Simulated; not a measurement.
**Geometry relaxation, with input and output: Sr2RuO4 (part 1 of 3)**

The run: geometry relaxation of Sr2RuO4 (I4/mmm, 14 atoms in the cell). Method and program: DFT PBE+U, scalar-relativistic, plane waves, PAW, Ueff = 2.5 eV on Ru d, spin-polarised.

The structure derives from an entry of the Crystallography Open Database. Figures and captions count atoms from 1; the log counts them from 0 in places.

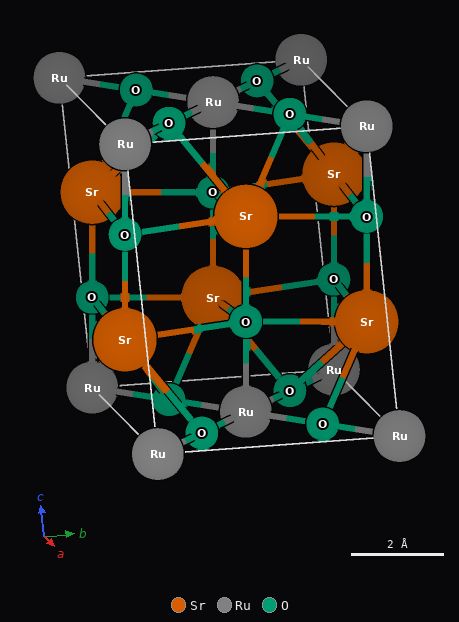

**Figure 1.** The input geometry (ball-and-stick view of the reduced cell, seen slightly off an axis).

## The input
```yaml
crystal:
  lattice:
    - [1.9419531039, -1.9419531039, -6.308861425]
    - [1.9419531039, -1.9419531039, 6.308861425]
    - [-3.8839062077, -3.8839062077, 0.0]
  atoms:
    - { symbol: Sr, position: [-0.3534141151, 0.3534141151, 0.0] }
    - { symbol: Sr, position: [-0.6465858849, 0.6465858849, 0.0] }
    - { symbol: Ru, position: [0.0, 0.0, 0.0], spin: 1.0 }
    - { symbol: O, position: [-0.25, -0.25, -0.25] }
    - { symbol: O, position: [0.25, 0.25, -0.25] }
    - { symbol: O, position: [-0.1631828984, 0.1631828984, 0.0] }
    - { symbol: O, position: [-0.8368171016, 0.8368171016, 0.0] }
    - { symbol: Sr, position: [0.1465858849, 0.8534141151, 0.5] }
    - { symbol: Sr, position: [-0.1465858849, 1.1465858849, 0.5] }
    - { symbol: Ru, position: [0.5, 0.5, 0.5], spin: -1.0 }
    - { symbol: O, position: [0.25, 0.25, 0.25] }
    - { symbol: O, position: [0.75, 0.75, 0.25] }
    - { symbol: O, position: [0.3368171016, 0.6631828984, 0.5] }
    - { symbol: O, position: [-0.3368171016, 1.3368171016, 0.5] }
basis:
  ecutwfc: 420
  ecutrho_ratio: 4
kpoints:
  mp_grid: { grid: [6, 6, 6] }
hamiltonian:
  xc: pbe
  hubbard: { sites: [{ species: Ru, l: d, u_eff: 2.5 }] }
scf:
  occupations: { method: gaussian, width: 0.05 }
  lower_state_search: "off"
output:
  forces: true
  stress: true
  eigenvalues: true
  populations: true
magnetization:
  spin_polarized: true
relax:
  f_tol: 0.01
  max_steps: 40
  cell: { stress_tol: 0.1, fix: [volume] }
checkpoint:
  read: start.run
  write: ck
  compress: false
  write_wavefunctions: false
  write_every: 100000
```

Hardware: 4 threads of Arm Neoverse N1, 98 GiB of memory available, shared host.

Launched with:
```bash
dft run input.yaml --threads 4 --pin off --max-ram 10240MiB --backend cpu --events-out ev --progress --plain --runs-dir out
```

## Log
```
Warning: checkpoint.read: spin seed differs: saved 01546604428e…, current 15cd976a2f81…; the loaded state replaces the seed-built initial guess (but the starting_ns of a DFT+U solve that opens without the state's occupation matrices), so the run may converge into the producing seed's basin, or, where the symmetry group that follows from this deck's starting moments and starting_ns does not hold the saved magnetisation, lose that magnetisation at its first build. Where atoms have moved since the state was saved, this difference can also decide whether moments are moved with them. A self-consistent run of this deck without the state starts from its starting moments and, under a DFT+U term, its starting_ns
checkpoint.read: the saved state is not known to keep all of this run's symmetry; the run is made under 2 of its 8 symmetry operations, on 112 k-points of its mesh in the place of 52
Sr: projections on atomic orbitals take those of the free atom [Ar 3d10] 4s2 4p6 5s2, of charge +0.00 (hamiltonian.pseudopotentials.projection_atoms); the dataset's partial waves leave at most 2.8e-6 of an orbital's norm unspanned inside its sphere
Ru: projections on atomic orbitals take those of the free atom [Ar 3d10] 4s2 4p6 4d7 5s1, of charge +0.00 (hamiltonian.pseudopotentials.projection_atoms); the dataset's partial waves leave at most 8.1e-6 of an orbital's norm unspanned inside its sphere
O: projections on atomic orbitals take those of the free atom [He] 2s2 2p4, of charge +0.00 (hamiltonian.pseudopotentials.projection_atoms); the dataset's partial waves leave at most 1.9e-8 of an orbital's norm unspanned inside its sphere
Engine: dft, aarch64-unknown-linux-gnu
Pseudopotentials: kind: paw
Pseudopotential: Sr, paw, valence charge 10, recommended cutoff 420 eV (normal), Sr.paw
Pseudopotential: Ru, paw, valence charge 16, recommended cutoff 420 eV (normal), Ru.paw
Pseudopotential: O, paw, valence charge 6, recommended cutoff 420 eV (normal), O.paw
Functional definition: PBE
  parameter kappa = 0.804
  parameter beta = 0.06672455060314922
  exchange = pbe_x(kappa = kappa, mu = beta*pi^2/3)
  correlation = pbe_c(beta = beta)
Crystal: 14 atoms, lattice volume = 190.335 Å³
Basis set: ecut = 420 eV, 3739 PW (Γ), exchange–correlation on 96×96×80 points (8 copies of the dense FFT grid, shifted against one another)
Bands: 75, of which v1, the nominal top of the filled ones, is band 60 counted from 1 (59 counted from 0)
Symmetry: 2 space group operations
k-points: 112 of 216
Non-local potential: Sr, projectors of the file, l = 0: 3, l = 1: 2, l = 2: 2
Non-local potential: Ru, projectors of the file, l = 0: 3, l = 1: 2, l = 2: 2, l = 3: 1
Non-local potential: O, projectors of the file, l = 0: 2, l = 1: 2, l = 2: 1
PAW form: soft (Blöchl's): semilocal exchange-correlation on the pseudo side does not see the compensation charge
PAW one-centre angular grid: Sr, 110 points (default); XC on 64 Gauss nodes
PAW one-centre angular grid: Ru, 590 points (default); XC on 64 Gauss nodes
PAW one-centre angular grid: O, 110 points (default); XC on 64 Gauss nodes
Initial density: read from a saved state, or passed on in memory by an earlier SCF of this step, an earlier step, the calling program or the single point that the run made first
Stability of the state it starts from, as read at its close in the collinear treatment: not read negative (Ritz values of 1 − χ₀K, real part plus size of imaginary part, from 0.61 to 0.64, by its mixing steps under the symmetry group of the SCF that read it); nothing settles its magnetic order
Starting moments: Σ|m| = 2 μB on 2 of 14 sites; this step starts from the density that it was given
Initial wavefunctions: pseudopotential atomic-orbital guess
Functional: x = pbe(κ = 0.804, μ = 0.2195149727645171), c = pbe(β = 0.06672455060314922)
iter 1 solved again at ethr=9.30e-7 eV; its pass at ethr=3.10e-3 eV (dr2=1.12e-3 eV) is discarded
SCF iter   1: F=—  HF=-30478.789250 eV  |F-HF|=—  |Δ(HF+E_count)|=         —  Δρ=4.40e-5 (↑4.40e-5 ↓4.39e-5)  dr2=5.48e-6  dr2_m=1.90e-6  M=0.000 μB ∫|m|=3.321 μB  β_m=0.30  ethr=9.30e-7  ⟨swp⟩=4.1  Hψ=129754  notcnv=0  defer=8
preconditioner: auto → Resta (q_TF=auto, 2.526 Å⁻¹)  ε∞=4.8  [insulator: Δε(μ)=0.319 eV  Ē_g=13.510 eV  σ=0.050 eV  W_gap=1.00  n_scr=50 (ndim 8)  ℏωp=26.4 eV  f_vac=0.017  D(μ)=0.00/eV (n_scr^D=0)  ε∞_Penn≈4.8]
spin=Collinear: Resta preconditioning applied to the charge; magnetization (m = ρ↑ − ρ↓) channel mixes plain (no charge-response kernel on spin).
SCF iter   2: F=—  HF=-30478.789181 eV  |F-HF|=—  |Δ(HF+E_count)|=   6.88e-5  Δρ=2.83e-5 (↑2.83e-5 ↓2.83e-5)  dr2=6.59e-7  dr2_m=1.09e-6  M=-0.000 μB ∫|m|=3.321 μB  β_m=0.45  ethr=4.57e-9  ⟨swp⟩=2.3  Hψ=30633  notcnv=0  defer=9
SCF iter   3: F=—  HF=-30478.789182 eV  |F-HF|=—  |Δ(HF+E_count)|=   1.01e-6  Δρ=1.56e-5 (↑1.56e-5 ↓1.56e-5)  dr2=2.22e-7  dr2_m=3.57e-7  M=0.000 μB ∫|m|=3.321 μB  β_m=0.61  ethr=8.33e-11  ⟨swp⟩=10.8  Hψ=84833  notcnv=0
iter 4 did not close the SCF: its close was put off for a magnetic moment that had not settled (scf_convergence_deferred on its scf_iter line)
SCF iter   4: F=-30478.789183 eV  HF=-30478.789183 eV  |F-HF|=1.34e-9  |Δ(HF+E_count)|=   4.63e-7  Δρ=3.33e-6 (↑3.25e-6 ↓3.33e-6)  dr2=2.23e-8  dr2_m=6.48e-9  M=-0.000 μB ∫|m|=3.320 μB  β_m=0.77  ethr=8.33e-11  ⟨swp⟩=5.9  Hψ=66783  notcnv=0
SCF iter   5: F=-30478.789183 eV  HF=-30478.789183 eV  |F-HF|=1.13e-8  |Δ(HF+E_count)|=   1.73e-8  Δρ=2.26e-6 (↑2.26e-6 ↓2.23e-6)  dr2=1.96e-8  dr2_m=2.22e-9  M=0.000 μB ∫|m|=3.320 μB  ethr=1.86e-11  ⟨swp⟩=2.0  Hψ=60204  notcnv=0
SCF 1 converged in 5 iterations: F = -30478.789183 eV  dr2 = 1.96e-8
  greatest PAW one-centre occupation: 0.999 electrons in one spin orbital (limit 2), on the Ru atom at site 2 (counted from 0), in its partial waves of l = 0
relax step   1: F+E_penalty+E_count = -30478.78918275 eV  Δ(F+E_penalty+E_count) = +0.000e0 eV  max|allowed force component| = 1.095e0 eV/Å  Δτ_max = 0.0000 Å  P = +4.583 GPa  Ω = 190.335 Å³  fix = [volume]  reactions: volume +4.583 GPa  (5 SCF iters, dr2 threshold 1.00e-7 eV, accepted)
Basis set: ecut = 420 eV, 3743 PW (Γ), exchange–correlation on 96×96×80 points (8 copies of the dense FFT grid, shifted against one another)
Initial density: handed on by an earlier stage of this run
Initial wavefunctions: those handed on with the density
iter 1 solved again at ethr=7.25e-5 eV; its pass at ethr=3.10e-3 eV (dr2=8.70e-2 eV) is discarded
SCF iter   1: F=—  HF=-30478.864914 eV  |F-HF|=—  |Δ(HF+E_count)|=         —  Δρ=3.04e-3 (↑3.04e-3 ↓3.04e-3)  dr2=8.71e-2  dr2_m=4.56e-3  M=0.000 μB ∫|m|=3.351 μB  β_m=0.30  ethr=7.25e-5  ⟨swp⟩=3.6  Hψ=77598  notcnv=0
preconditioner: auto → Resta (q_TF=auto, 2.526 Å⁻¹)  ε∞=4.8  [insulator: Δε(μ)=0.418 eV  Ē_g=13.489 eV  σ=0.050 eV  W_gap=1.00  n_scr=50 (ndim 8)  ℏωp=26.4 eV  f_vac=0.014  D(μ)=0.00/eV (n_scr^D=0)  ε∞_Penn≈4.8]
spin=Collinear: Resta preconditioning applied to the charge; magnetization (m = ρ↑ − ρ↓) channel mixes plain (no charge-response kernel on spin).
SCF iter   2: F=—  HF=-30478.852703 eV  |F-HF|=—  |Δ(HF+E_count)|=   1.22e-2  Δρ=1.88e-3 (↑1.88e-3 ↓1.88e-3)  dr2=3.26e-2  dr2_m=2.24e-3  M=0.000 μB ∫|m|=3.357 μB  β_m=0.49  ethr=7.25e-5  ⟨swp⟩=1.2  Hψ=16856  notcnv=0
SCF iter   3: F=—  HF=-30478.844929 eV  |F-HF|=—  |Δ(HF+E_count)|=   7.77e-3  Δρ=6.93e-4 (↑6.93e-4 ↓6.93e-4)  dr2=4.50e-3  dr2_m=3.21e-4  M=0.000 μB ∫|m|=3.366 μB  β_m=0.51  ethr=2.72e-5  ⟨swp⟩=2.5  Hψ=29274  notcnv=0  defer=4
SCF iter   4: F=—  HF=-30478.843950 eV  |F-HF|=—  |Δ(HF+E_count)|=   9.79e-4  Δρ=2.60e-4 (↑2.60e-4 ↓2.60e-4)  dr2=3.15e-4  dr2_m=2.70e-5  M=-0.000 μB ∫|m|=3.372 μB  β_m=0.74  ethr=3.75e-6  ⟨swp⟩=2.1  Hψ=25300  notcnv=0  defer=8
SCF iter   5: F=—  HF=-30478.843839 eV  |F-HF|=—  |Δ(HF+E_count)|=   1.11e-4  Δρ=7.76e-5 (↑7.73e-5 ↓7.76e-5)  dr2=3.11e-5  dr2_m=2.11e-6  M=0.000 μB ∫|m|=3.376 μB  β_m=0.76  ethr=2.63e-7  ⟨swp⟩=2.2  Hψ=26971  notcnv=0  defer=8
SCF iter   6: F=—  HF=-30478.843842 eV  |F-HF|=—  |Δ(HF+E_count)|=   3.22e-6  Δρ=4.82e-5 (↑4.82e-5 ↓4.82e-5)  dr2=1.57e-5  dr2_m=1.40e-7  M=-0.000 μB ∫|m|=3.377 μB  β_m=0.67  ethr=2.59e-8  ⟨swp⟩=2.0  Hψ=27450  notcnv=0  defer=8
iter 7 did not close the SCF: its close was put off for a magnetic moment that had not settled (scf_convergence_deferred on its scf_iter line)
SCF iter   7: F=-30478.843841 eV  HF=-30478.843841 eV  |F-HF|=3.60e-7  |Δ(HF+E_count)|=   1.30e-6  Δρ=1.48e-5 (↑1.46e-5 ↓1.48e-5)  dr2=1.03e-6  dr2_m=1.49e-7  M=0.000 μB ∫|m|=3.377 μB  β_m=0.74  ethr=1.17e-9  ⟨swp⟩=8.7  Hψ=88691  notcnv=0
iter 8 did not close the SCF: its close was put off until two iterations running show no level that it waits for move by more than its bar (scf_convergence_deferred on its scf_iter line)
SCF iter   8: F=-30478.843842 eV  HF=-30478.843842 eV  |F-HF|=8.42e-8  |Δ(HF+E_count)|=   6.69e-7  Δρ=4.53e-6 (↑4.53e-6 ↓4.21e-6)  dr2=7.59e-8  dr2_m=1.69e-8  M=-0.000 μB ∫|m|=3.377 μB  β_m=0.87  ethr=8.60e-10  ⟨swp⟩=2.0  Hψ=50267  notcnv=0
SCF iter   9: F=-30478.843842 eV  HF=-30478.843842 eV  |F-HF|=4.01e-9  |Δ(HF+E_count)|=   1.15e-7  Δρ=1.82e-6 (↑1.48e-6 ↓1.82e-6)  dr2=1.38e-8  dr2_m=1.89e-9  M=0.000 μB ∫|m|=3.377 μB  ethr=6.33e-11  ⟨swp⟩=1.5  Hψ=45754  notcnv=0
SCF 2 converged in 9 iterations: F = -30478.843842 eV  dr2 = 1.38e-8
[... from here on the iterations of each SCF are left out, up to the last one ...]
relax step   2: F+E_penalty+E_count = -30478.84384183 eV  Δ(F+E_penalty+E_count) = -5.466e-2 eV  max|allowed force component| = 3.930e-1 eV/Å  Δτ_max = 0.0342 Å  P = +4.711 GPa  Ω = 190.335 Å³  fix = [volume]  reactions: volume +4.711 GPa  (9 SCF iters, dr2 threshold 1.40e-6 eV, accepted)
Basis set: ecut = 420 eV, 3731 PW (Γ), exchange–correlation on 96×96×80 points (8 copies of the dense FFT grid, shifted against one another)
preconditioner: auto → Resta (q_TF=auto, 2.526 Å⁻¹)  ε∞=4.8  [insulator: Δε(μ)=0.387 eV  Ē_g=13.512 eV  σ=0.050 eV  W_gap=1.00  n_scr=50 (ndim 8)  ℏωp=26.4 eV  f_vac=0.016  D(μ)=0.00/eV (n_scr^D=0)  ε∞_Penn≈4.8]
spin=Collinear: Resta preconditioning applied to the charge; magnetization (m = ρ↑ − ρ↓) channel mixes plain (no charge-response kernel on spin).
SCF 3 converged in 9 iterations: F = -30478.865414 eV  dr2 = 1.39e-8
relax step   3: F+E_penalty+E_count = -30478.86541392 eV  Δ(F+E_penalty+E_count) = -2.157e-2 eV  max|allowed force component| = 1.056e-1 eV/Å  Δτ_max = 0.0218 Å  P = +4.569 GPa  Ω = 190.335 Å³  energy of the carried Pulay correction = +4.074e-16 eV  fix = [volume]  reactions: volume +4.569 GPa  (9 SCF iters, dr2 threshold 1.40e-6 eV, accepted)
preconditioner: auto → Resta (q_TF=auto, 2.526 Å⁻¹)  ε∞=4.8  [insulator: Δε(μ)=0.412 eV  Ē_g=13.513 eV  σ=0.050 eV  W_gap=1.00  n_scr=50 (ndim 8)  ℏωp=26.4 eV  f_vac=0.016  D(μ)=0.00/eV (n_scr^D=0)  ε∞_Penn≈4.8]
spin=Collinear: Resta preconditioning applied to the charge; magnetization (m = ρ↑ − ρ↓) channel mixes plain (no charge-response kernel on spin).
SCF 4 converged in 6 iterations: F = -30478.866981 eV  dr2 = 2.67e-8
relax step   4: F+E_penalty+E_count = -30478.86698077 eV  Δ(F+E_penalty+E_count) = -1.567e-3 eV  max|allowed force component| = 2.871e-2 eV/Å  Δτ_max = 0.0045 Å  P = +4.611 GPa  Ω = 190.335 Å³  energy of the carried Pulay correction = +4.074e-16 eV  fix = [volume]  reactions: volume +4.611 GPa  (6 SCF iters, dr2 threshold 6.97e-7 eV, accepted)
preconditioner: auto → Resta (q_TF=auto, 2.526 Å⁻¹)  ε∞=4.8  [insulator: Δε(μ)=0.407 eV  Ē_g=13.513 eV  σ=0.050 eV  W_gap=1.00  n_scr=50 (ndim 8)  ℏωp=26.4 eV  f_vac=0.016  D(μ)=0.00/eV (n_scr^D=0)  ε∞_Penn≈4.8]
spin=Collinear: Resta preconditioning applied to the charge; magnetization (m = ρ↑ − ρ↓) channel mixes plain (no charge-response kernel on spin).
SCF 5 converged in 5 iterations: F = -30478.867109 eV  dr2 = 1.64e-8
relax step   5: F+E_penalty+E_count = -30478.86710887 eV  Δ(F+E_penalty+E_count) = -1.281e-4 eV  max|allowed force component| = 1.342e-2 eV/Å  Δτ_max = 0.0010 Å  P = +4.630 GPa  Ω = 190.335 Å³  energy of the carried Pulay correction = +2.037e-16 eV  fix = [volume]  reactions: volume +4.630 GPa  (5 SCF iters, dr2 threshold 5.15e-8 eV, accepted)
preconditioner: auto → Resta (q_TF=auto, 2.526 Å⁻¹)  ε∞=4.8  [insulator: Δε(μ)=0.406 eV  Ē_g=13.514 eV  σ=0.050 eV  W_gap=1.00  n_scr=50 (ndim 8)  ℏωp=26.4 eV  f_vac=0.016  D(μ)=0.00/eV (n_scr^D=0)  ε∞_Penn≈4.8]
spin=Collinear: Resta preconditioning applied to the charge; magnetization (m = ρ↑ − ρ↓) channel mixes plain (no charge-response kernel on spin).
SCF 6 converged in 6 iterations: F = -30478.867186 eV  dr2 = 9.38e-9
relax step   6: F+E_penalty+E_count = -30478.86718631 eV  Δ(F+E_penalty+E_count) = -7.744e-5 eV  max|allowed force component| = 2.083e-3 eV/Å  Δτ_max = 0.0009 Å  P = +4.652 GPa  Ω = 190.335 Å³  energy of the carried Pulay correction = +2.037e-16 eV  fix = [volume]  reactions: volume +4.652 GPa  (6 SCF iters, dr2 threshold 1.13e-8 eV, accepted)
Basis set: ecut = 420 eV, 3733 PW (Γ), exchange–correlation on 96×96×80 points (8 copies of the dense FFT grid, shifted against one another)
preconditioner: auto → Resta (q_TF=auto, 2.526 Å⁻¹)  ε∞=4.8  [insulator: Δε(μ)=0.408 eV  Ē_g=13.514 eV  σ=0.050 eV  W_gap=1.00  n_scr=50 (ndim 8)  ℏωp=26.4 eV  f_vac=0.016  D(μ)=0.00/eV (n_scr^D=0)  ε∞_Penn≈4.8]
spin=Collinear: Resta preconditioning applied to the charge; magnetization (m = ρ↑ − ρ↓) channel mixes plain (no charge-response kernel on spin).
SCF 7 converged in 17 iterations: F = -30478.867184 eV  dr2 = 5.46e-11
```

The PBE+U fixed-volume relaxation behind this (14 atoms in its input) took 19 min of wall time on 4 threads of Arm Neoverse N1. The machine was shared, so the time is rough. The program was a development build.
